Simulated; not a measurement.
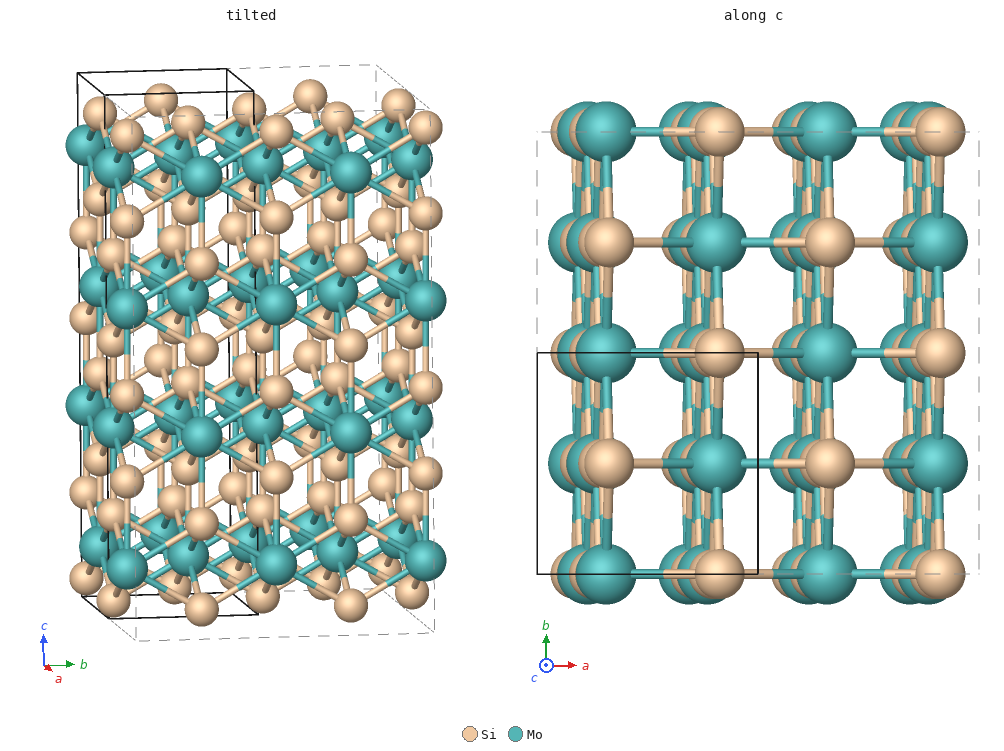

View slightly off an axis and along the c axis, drawn as a ball-and-stick model. The solid frame is a single conventional unit cell within a 2×2×1 block.

Composition: Si2Mo. Its lattice is base-centred monoclinic, its space group C2/m (No. 12). With Z = 8, the cell contains 16 Si, 8 Mo.

Starting structure: a structure as deposited in the Crystallography Open Database. The cell was then strained or its atoms displaced on purpose. It was the input of a calculation with the program.

At this level of theory the cell isn't at rest (force components up to 4.0 eV/Å), so its distances can differ from those at equilibrium, the more so the softer the solid.

Run time: the PBEsol single point behind this (12 atoms in its input) took 51 s of wall time on 2 threads of Intel Xeon at 2.7 GHz, with a peak memory of 1.3 GiB. The host was shared with other jobs. The program was a development build.
